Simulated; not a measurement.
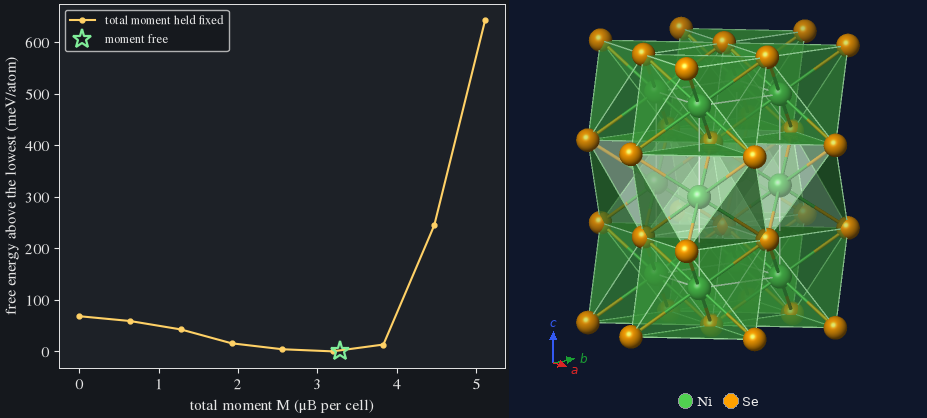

Beside the plot: the structure in its conventional cell.

Fixed-spin-moment scan.
NiSe (P6_3/mmc, 4 atoms in the cell); DFT, PBE+U, PAW, plane waves, scalar-relativistic; cutoff 420 eV, 6×6×4 k-mesh, Fermi–Dirac smearing of 0.05 eV, collinear spins, U = 5.8 eV on Ni d.

What does the curve say about the magnetic state?

Among the held moments the energy is lowest at M = 3.2 μB. The best free run ends at M = 3.3 μB, at or below every held value. Antiparallel orders weren't tried, and these are the states found from these starts; lower ones may exist.

How far does the point at M = 0 lie above the minimum?

About 68 meV/atom. That run is non-magnetic, so this is the energy of forming the moments, not the difference to an antiparallel order, which the scan doesn't reach.

Time and hardware: 11 timed runs behind this (inputs of 4 atoms) took 1.3 to 13 s of wall time each (median 1.8 s), on 2 threads (processor not recorded). The program was a development build.
